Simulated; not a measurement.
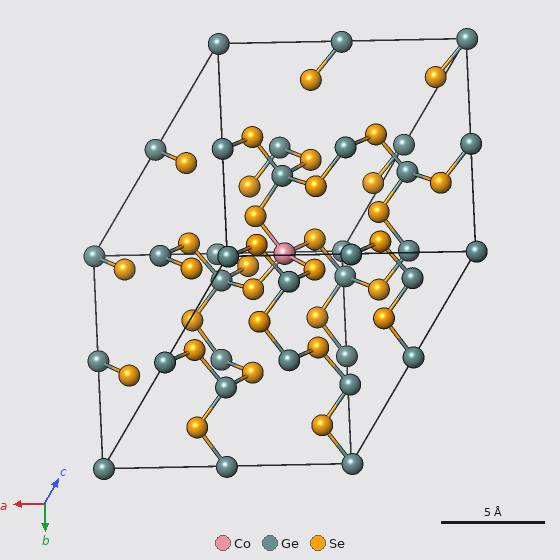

An orthographic ball-and-stick view of the structure, from a general direction. Thin lines show the supercell, with boundary atoms drawn in all their periodic places. The host is GeSe2, in a cell of 48 sites, and the cell carries a charge of -1.

Which defect is modelled here, and what are its neighbours?

Cobalt on a germanium site (a substitutional impurity). It is bonded to four Se in a distorted tetrahedral arrangement at about 2.3 Å.

Calculation details: DFT PBE, scalar-relativistic, plane waves, PAW; a basis cut at 420 eV, k-points on a 2×2×2 grid, Gaussian smearing of 0.01 eV, collinear spins.

Does the defective cell carry a moment?

Yes, a net moment of 2.0 μB per cell in this solution.

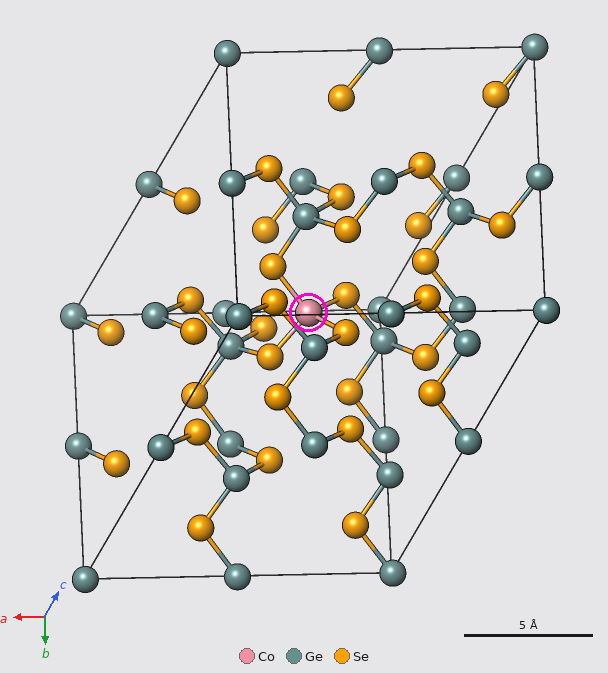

The same cell with a ring at the defect's site.

The atoms were relaxed in the host's cell with DFT PBE, scalar-relativistic, plane waves, PAW.

Timing: the PBE relaxation behind this (48 atoms in its input) took 4.8 min of wall time on 4 threads of AMD EPYC 9R45 (Zen 5), with a peak memory of 7.3 GiB. The machine was shared with other jobs. The program was a development build.
